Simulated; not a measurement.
**TaN: geometry relaxation (part 3 of 3)**

TaN (slab, 24 atoms in the cell); DFT PBE, scalar-relativistic, plane waves, PAW, no spin polarisation; cutoff 420 eV, 3×3×1 k-mesh, Gaussian smearing of 0.1 eV. The structure derives from an entry of the Crystallography Open Database. The input holds or restrains some coordinates. It belongs to a series of runs on one base structure; here: clean slab, lower planes held.

Geometry of the input (Å; fractional positions):
```
6.2470  0.0000  0.0000
0.0000  6.2470  0.0000
0.0000  0.0000  20.4173
Ta 0.5000  0.5000  0.3918
Ta 0.5000  0.0000  0.3918
Ta 0.0000  0.5000  0.3918
Ta 0.0000  0.0000  0.3918
N  0.2500  0.2500  0.3918
N  0.2500  0.7500  0.3918
N  0.7500  0.2500  0.3918
N  0.7500  0.7500  0.3918
Ta 0.7500  0.7500  0.5000
Ta 0.7500  0.2500  0.5000
Ta 0.2500  0.7500  0.5000
Ta 0.2500  0.2500  0.5000
N  0.5000  0.5000  0.5000
N  0.5000  0.0000  0.5000
N  0.0000  0.5000  0.5000
N  0.0000  0.0000  0.5000
Ta 0.0000  0.0000  0.6082
Ta 0.0000  0.5000  0.6082
Ta 0.5000  0.0000  0.6082
Ta 0.5000  0.5000  0.6082
N  0.7500  0.7500  0.6082
N  0.7500  0.2500  0.6082
N  0.2500  0.7500  0.6082
N  0.2500  0.2500  0.6082
```

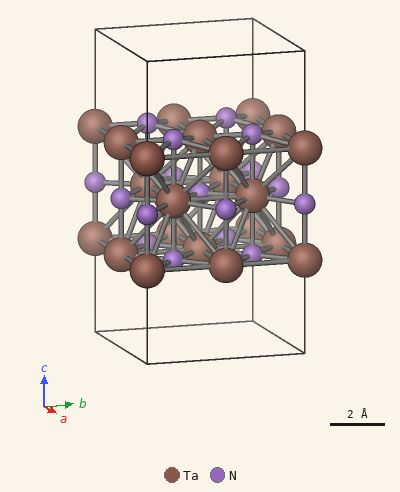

**Figure 1.** The geometry at step 3 of the log (ball-and-stick view of the cell of the calculation, with the vacuum cut short, seen slightly off an axis).

Output, continued
```
  k-point 2: bands = ["-65.0263", "-65.0176", "-65.0176", "-65.0091", "-64.8352", "-64.8253", "-64.8253", "-64.8164", "-64.6327", "-64.6253", "-64.6253", "-64.6169", "-31.7264", "-31.7264", "-31.7026", "-31.7026", "-31.6936", "-31.6741", "-31.6597", "-31.6333", "-31.5954", "-31.5672", "-31.5672", "-31.5498", "-31.5321", "-31.5321", "-31.5276", "-31.4768", "-31.4719", "-31.4474", "-31.4347", "-31.4347", "-31.3447", "-31.3366", "-31.3100", "-31.3100", "-31.2638", "-31.2436", "-31.2023", "-31.2023", "-31.1460", "-31.1460", "-31.1447", "-31.1217", "-31.0327", "-31.0017", "-31.0017", "-30.9858", "-12.9684", "-12.5391", "-12.4163", "-12.4163", "-11.7189", "-11.4419", "-11.3715", "-11.2641", "-11.2641", "-10.9962", "-10.8648", "-10.8648", "-4.0560", "-4.0560", "-3.6616", "-3.6616", "-3.6056", "-3.1284", "-3.0380", "-2.9619", "-2.6941", "-2.6941", "-2.2055", "-2.2055", "-2.1926", "-2.0112", "-2.0112", "-1.9717", "-1.7909", "-1.7035", "-1.6734", "-1.2714", "-1.2714", "-1.2605", "-1.1578", "-1.1578", "-1.0457", "-0.9284", "-0.8177", "-0.8177", "-0.7785", "-0.5905", "-0.4221", "-0.4221", "-0.3981", "-0.3431", "-0.1234", "-0.1118", "1.2253", "2.2871", "2.2871", "2.3086", "3.1726", "3.1933", "3.8302", "4.2518", "4.3339", "4.5387", "4.5387", "4.5706", "4.7901", "4.7901", "4.8013", "5.0217", "5.0398", "5.0398", "5.2272", "5.2272", "5.4692", "5.6738", "5.6738", "5.7831", "5.9551", "5.9837", "5.9837", "6.2267", "6.2267", "6.2836", "6.4338", "6.4338", "6.4715", "6.5013", "6.7305", "6.9973"]
--- Relaxed structure (5 steps of the walk, 5 accepted, 0 SCFs on fresh bases) ---
  F+E_penalty+E_count = -123808.03030753 eV   max|allowed force component| = 2.167e-2 eV/Å
  atoms:
    - { symbol: Ta, position: [0.5, 0.5, 0.3918251644] }
    - { symbol: Ta, position: [0.5, 0.0, 0.3918251644] }
    - { symbol: Ta, position: [0.0, 0.5, 0.3918251644] }
    - { symbol: Ta, position: [0.0, 0.0, 0.3918251644] }
    - { symbol: N, position: [0.25, 0.25, 0.3918251644] }
    - { symbol: N, position: [0.25, 0.7500000000000001, 0.3918251644] }
    - { symbol: N, position: [0.7500000000000001, 0.25, 0.3918251644] }
    - { symbol: N, position: [0.7500000000000001, 0.7500000000000001, 0.3918251644] }
    - { symbol: Ta, position: [0.7500000000000001, 0.7500000000000001, 0.5027126817712688] }
    - { symbol: Ta, position: [0.7500000000000001, 0.25, 0.5027126817712688] }
    - { symbol: Ta, position: [0.25, 0.7500000000000001, 0.5027126817712688] }
    - { symbol: Ta, position: [0.25, 0.25, 0.5027126817712688] }
    - { symbol: N, position: [0.5, 0.5, 0.4974569503023225] }
    - { symbol: N, position: [0.5, -7.677358303071308e-36, 0.4974569503023225] }
    - { symbol: N, position: [2.9324497988986093e-35, 0.5, 0.4974569503023225] }
    - { symbol: N, position: [1.5583531990861603e-34, 7.683379760563913e-35, 0.4974569503023225] }
    - { symbol: Ta, position: [9.923361947812954e-34, 1.6763737659412173e-34, 0.6032311996343738] }
    - { symbol: Ta, position: [1.2422266807244006e-33, 0.5, 0.6032311996343738] }
    - { symbol: Ta, position: [0.5, -1.3488064783435083e-35, 0.6032311996343738] }
    - { symbol: Ta, position: [0.5, 0.5, 0.6032311996343738] }
    - { symbol: N, position: [0.7500000000000001, 0.7500000000000001, 0.6185233893990917] }
    - { symbol: N, position: [0.7500000000000001, 0.25, 0.6185233893990917] }
    - { symbol: N, position: [0.25, 0.7500000000000001, 0.6185233893990917] }
    - { symbol: N, position: [0.25, 0.25, 0.6185233893990917] }
```

Trajectory as extended XYZ (Å, eV, eV/Å), 5 frames, from step=1 to step=5
```
24
Lattice="6.2470 0.0000 0.0000 0.0000 6.2470 0.0000 0.0000 0.0000 20.4173" Properties=species:S:1:pos:R:3:forces:R:3 step=1 energy=-123806.97429
Ta    3.1235    3.1235    8.0000    0.0000   0.0000   1.4486
Ta    3.1235    0.0000    8.0000    0.0000   0.0000   1.4486
Ta    0.0000    3.1235    8.0000    0.0000   0.0000   1.4486
Ta    0.0000    0.0000    8.0000    0.0000   0.0000   1.4486
N     1.5617    1.5617    8.0000    0.0000   0.0000  -1.6372
N     1.5617    4.6852    8.0000    0.0000   0.0000  -1.6372
N     4.6852    1.5617    8.0000    0.0000   0.0000  -1.6372
N     4.6852    4.6852    8.0000    0.0000   0.0000  -1.6372
Ta    4.6852    4.6852   10.2086    0.0000   0.0000   0.0000
Ta    4.6852    1.5617   10.2086    0.0000   0.0000   0.0000
Ta    1.5617    4.6852   10.2086    0.0000   0.0000   0.0000
Ta    1.5617    1.5617   10.2086    0.0000   0.0000   0.0000
N     3.1235    3.1235   10.2086    0.0000   0.0000   0.0000
N     3.1235    0.0000   10.2086    0.0000   0.0000   0.0000
N     0.0000    3.1235   10.2086    0.0000   0.0000   0.0000
N     0.0000    0.0000   10.2086    0.0000   0.0000   0.0000
Ta    0.0000    0.0000   12.4173    0.0000   0.0000  -1.4486
Ta    0.0000    3.1235   12.4173    0.0000   0.0000  -1.4486
Ta    3.1235    0.0000   12.4173    0.0000   0.0000  -1.4486
Ta    3.1235    3.1235   12.4173    0.0000   0.0000  -1.4486
N     4.6852    4.6852   12.4173    0.0000   0.0000   1.6372
N     4.6852    1.5617   12.4173    0.0000   0.0000   1.6372
N     1.5617    4.6852   12.4173    0.0000   0.0000   1.6372
N     1.5617    1.5617   12.4173    0.0000   0.0000   1.6372
24
Lattice="6.2470 0.0000 0.0000 0.0000 6.2470 0.0000 0.0000 0.0000 20.4173" Properties=species:S:1:pos:R:3:forces:R:3 step=2 energy=-123807.95127
Ta    3.1235    3.1235    8.0000    0.0000   0.0000   1.0066
Ta    3.1235    0.0000    8.0000    0.0000   0.0000   1.0066
Ta    0.0000    3.1235    8.0000    0.0000   0.0000   1.0066
Ta    0.0000    0.0000    8.0000    0.0000   0.0000   1.0066
N     1.5617    1.5617    8.0000    0.0000   0.0000  -0.9984
N     1.5617    4.6852    8.0000    0.0000   0.0000  -0.9984
N     4.6852    1.5617    8.0000    0.0000   0.0000  -0.9984
N     4.6852    4.6852    8.0000    0.0000   0.0000  -0.9984
Ta    4.6852    4.6852   10.2579    0.0000   0.0000  -0.0777
Ta    4.6852    1.5617   10.2579    0.0000   0.0000  -0.0777
Ta    1.5617    4.6852   10.2579    0.0000   0.0000  -0.0777
Ta    1.5617    1.5617   10.2579    0.0000   0.0000  -0.0777
N     3.1235    3.1235   10.1789    0.0000   0.0000  -0.2458
N     3.1235    0.0000   10.1789    0.0000   0.0000  -0.2458
N     0.0000    3.1235   10.1789    0.0000   0.0000  -0.2458
N     0.0000    0.0000   10.1789    0.0000   0.0000  -0.2458
Ta    0.0000    0.0000   12.3217    0.0000   0.0000  -0.1833
Ta    0.0000    3.1235   12.3217    0.0000   0.0000  -0.1833
Ta    3.1235    0.0000   12.3217    0.0000   0.0000  -0.1833
Ta    3.1235    3.1235   12.3217    0.0000   0.0000  -0.1833
N     4.6852    4.6852   12.5596    0.0000   0.0000   0.5020
N     4.6852    1.5617   12.5596    0.0000   0.0000   0.5020
N     1.5617    4.6852   12.5596    0.0000   0.0000   0.5020
N     1.5617    1.5617   12.5596    0.0000   0.0000   0.5020
24
Lattice="6.2470 0.0000 0.0000 0.0000 6.2470 0.0000 0.0000 0.0000 20.4173" Properties=species:S:1:pos:R:3:forces:R:3 step=3 energy=-123808.02518
Ta    3.1235    3.1235    8.0000    0.0000   0.0000   0.8806
Ta    3.1235    0.0000    8.0000    0.0000   0.0000   0.8806
Ta    0.0000    3.1235    8.0000    0.0000   0.0000   0.8806
Ta    0.0000    0.0000    8.0000    0.0000   0.0000   0.8806
N     1.5617    1.5617    8.0000    0.0000   0.0000  -0.7831
N     1.5617    4.6852    8.0000    0.0000   0.0000  -0.7831
N     4.6852    1.5617    8.0000    0.0000   0.0000  -0.7831
N     4.6852    4.6852    8.0000    0.0000   0.0000  -0.7831
Ta    4.6852    4.6852   10.2745    0.0000   0.0000  -0.0957
Ta    4.6852    1.5617   10.2745    0.0000   0.0000  -0.0957
Ta    1.5617    4.6852   10.2745    0.0000   0.0000  -0.0957
Ta    1.5617    1.5617   10.2745    0.0000   0.0000  -0.0957
N     3.1235    3.1235   10.1619    0.0000   0.0000  -0.0873
N     3.1235    0.0000   10.1619    0.0000   0.0000  -0.0873
N     0.0000    3.1235   10.1619    0.0000   0.0000  -0.0873
N     0.0000    0.0000   10.1619    0.0000   0.0000  -0.0873
Ta    0.0000    0.0000   12.3118    0.0000   0.0000   0.1485
Ta    0.0000    3.1235   12.3118    0.0000   0.0000   0.1485
Ta    3.1235    0.0000   12.3118    0.0000   0.0000   0.1485
Ta    3.1235    3.1235   12.3118    0.0000   0.0000   0.1485
N     4.6852    4.6852   12.6381    0.0000   0.0000  -0.0626
N     4.6852    1.5617   12.6381    0.0000   0.0000  -0.0626
N     1.5617    4.6852   12.6381    0.0000   0.0000  -0.0626
N     1.5617    1.5617   12.6381    0.0000   0.0000  -0.0626
24
Lattice="6.2470 0.0000 0.0000 0.0000 6.2470 0.0000 0.0000 0.0000 20.4173" Properties=species:S:1:pos:R:3:forces:R:3 step=4 energy=-123808.02753
Ta    3.1235    3.1235    8.0000    0.0000   0.0000   0.7855
Ta    3.1235    0.0000    8.0000    0.0000   0.0000   0.7855
Ta    0.0000    3.1235    8.0000    0.0000   0.0000   0.7855
Ta    0.0000    0.0000    8.0000    0.0000   0.0000   0.7855
N     1.5617    1.5617    8.0000    0.0000   0.0000  -0.8780
N     1.5617    4.6852    8.0000    0.0000   0.0000  -0.8780
N     4.6852    1.5617    8.0000    0.0000   0.0000  -0.8780
N     4.6852    4.6852    8.0000    0.0000   0.0000  -0.8780
Ta    4.6852    4.6852   10.2573    0.0000   0.0000   0.0317
Ta    4.6852    1.5617   10.2573    0.0000   0.0000   0.0317
Ta    1.5617    4.6852   10.2573    0.0000   0.0000   0.0317
Ta    1.5617    1.5617   10.2573    0.0000   0.0000   0.0317
N     3.1235    3.1235   10.1463    0.0000   0.0000   0.0347
N     3.1235    0.0000   10.1463    0.0000   0.0000   0.0347
N     0.0000    3.1235   10.1463    0.0000   0.0000   0.0347
N     0.0000    0.0000   10.1463    0.0000   0.0000   0.0347
Ta    0.0000    0.0000   12.3023    0.0000   0.0000   0.0764
Ta    0.0000    3.1235   12.3023    0.0000   0.0000   0.0764
Ta    3.1235    0.0000   12.3023    0.0000   0.0000   0.0764
Ta    3.1235    3.1235   12.3023    0.0000   0.0000   0.0764
N     4.6852    4.6852   12.6262    0.0000   0.0000  -0.0506
N     4.6852    1.5617   12.6262    0.0000   0.0000  -0.0506
N     1.5617    4.6852   12.6262    0.0000   0.0000  -0.0506
N     1.5617    1.5617   12.6262    0.0000   0.0000  -0.0506
24
Lattice="6.2470 0.0000 0.0000 0.0000 6.2470 0.0000 0.0000 0.0000 20.4173" Properties=species:S:1:pos:R:3:forces:R:3 step=5 energy=-123808.03031
Ta    3.1235    3.1235    8.0000    0.0000   0.0000   0.8566
Ta    3.1235    0.0000    8.0000    0.0000   0.0000   0.8566
Ta    0.0000    3.1235    8.0000    0.0000   0.0000   0.8566
Ta    0.0000    0.0000    8.0000    0.0000   0.0000   0.8566
N     1.5617    1.5617    8.0000    0.0000   0.0000  -0.8506
N     1.5617    4.6852    8.0000    0.0000   0.0000  -0.8506
N     4.6852    1.5617    8.0000    0.0000   0.0000  -0.8506
N     4.6852    4.6852    8.0000    0.0000   0.0000  -0.8506
Ta    4.6852    4.6852   10.2640    0.0000   0.0000   0.0217
Ta    4.6852    1.5617   10.2640    0.0000   0.0000   0.0217
Ta    1.5617    4.6852   10.2640    0.0000   0.0000   0.0217
Ta    1.5617    1.5617   10.2640    0.0000   0.0000   0.0217
N     3.1235    3.1235   10.1567    0.0000   0.0000  -0.0108
N     3.1235    0.0000   10.1567    0.0000   0.0000  -0.0108
N     0.0000    3.1235   10.1567    0.0000   0.0000  -0.0108
N     0.0000    0.0000   10.1567    0.0000   0.0000  -0.0108
Ta    0.0000    0.0000   12.3163    0.0000   0.0000  -0.0095
Ta    0.0000    3.1235   12.3163    0.0000   0.0000  -0.0095
Ta    3.1235    0.0000   12.3163    0.0000   0.0000  -0.0095
Ta    3.1235    3.1235   12.3163    0.0000   0.0000  -0.0095
N     4.6852    4.6852   12.6286    0.0000   0.0000  -0.0073
N     4.6852    1.5617   12.6286    0.0000   0.0000  -0.0073
N     1.5617    4.6852   12.6286    0.0000   0.0000  -0.0073
N     1.5617    1.5617   12.6286    0.0000   0.0000  -0.0073
```

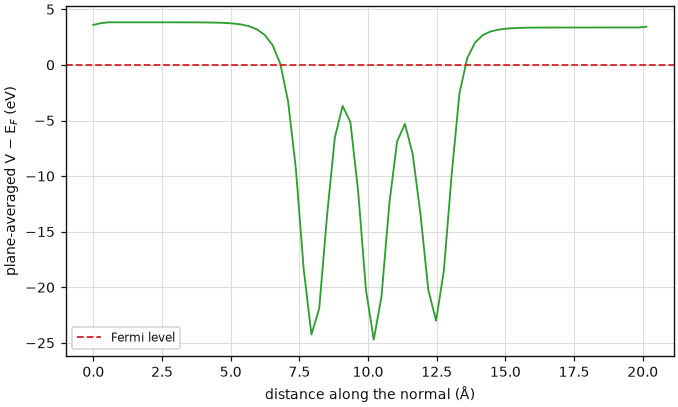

**Figure 2.** Plane average of the electrostatic potential energy of an electron across the cell, from the Fermi level. The vacuum level lies 3.37 eV above the Fermi level on the upper side and 3.83 eV on the lower.

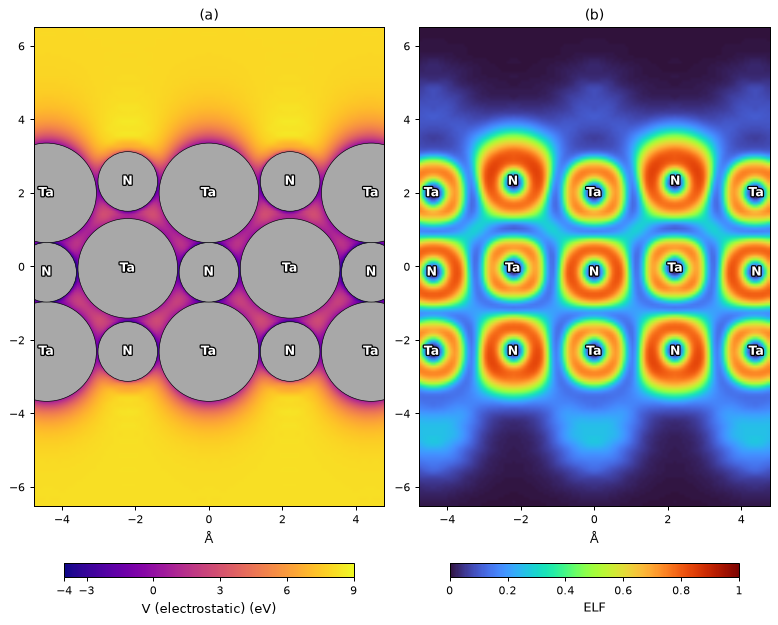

**Figure 3.** (a) electrostatic potential (local pseudopotential plus Hartree) felt by an electron; (b) ELF on the (11̄0) plane of the calculation cell, a cut from vacuum to vacuum. Grey discs, where drawn, cover atomic cores. Atoms in the plane: Ta and N. Ta–N (2.16 Å): the ELF is about 0.20 at the midpoint (no shared pair; the contact is polar). Ta–Ta (3.01 Å): the ELF is about 0.30 at the midpoint (no shared electron pair). Ta–N (2.21 Å): the ELF is about 0.20 at the midpoint; no shared pair; the contact is polar. Ta–N (2.26 Å): the ELF is about 0.15 at the midpoint (a polar contact without a shared pair, in a metal). Ta–N (2.36 Å): the ELF is about 0.15 at the midpoint; no shared pair; the contact is polar. The strong features right at Ta lie inside the PAW spheres (semicore, d or f shells) and say nothing about bonding. The plotted fields are those of the smooth pseudo-waves, so they aren't physical inside the PAW spheres.

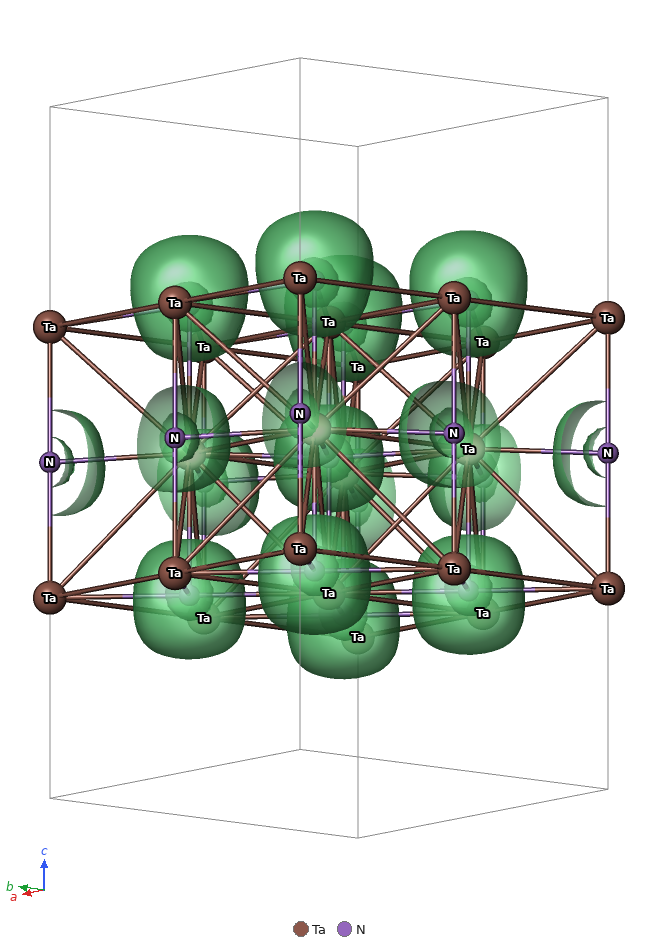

**Figure 4.** Isosurface of the ELF at 0.6 (green), seen at an oblique angle. Only the valence region is drawn (cores and ρ < 0.01 e/Å³ removed). Sticks mark near contacts. Along the contacts the grid gives the following. Ta–N (2.16 Å): the ELF is about 0.20 at the midpoint; a polar contact without a shared pair, in a metal. Ta–Ta (3.01 Å): the ELF is about 0.30 at the midpoint (no shared electron pair).

Results in brief

| quantity | value |
| --- | --- |
| outcome | converged under the restraints of the input |
| electrons treated | 216 |
| free energy | −123808.0303 eV |
| work function, top face | 3.37 eV |
| work function, bottom face | 3.83 eV |
| Fermi energy | 4.526 eV |
| gap on the k-point mesh | none (metallic) |
| final volume | 796.77 Å³ |
| work function (upper face) | 3.37 eV |
| largest force (length of the vector) at the end, held atoms and coordinates included | 0.857 eV/Å |
| hardware | 4 threads of Intel Xeon (Granite Rapids), 32 GiB of memory available, shared host |
| wall time | 29 s (CPU time 1.9 min) |
| peak memory | 1.6 GiB |

The program warns: the exchange-correlation potential is rough where the density is thin. Spin–orbit coupling is left out, which matters for Ta.
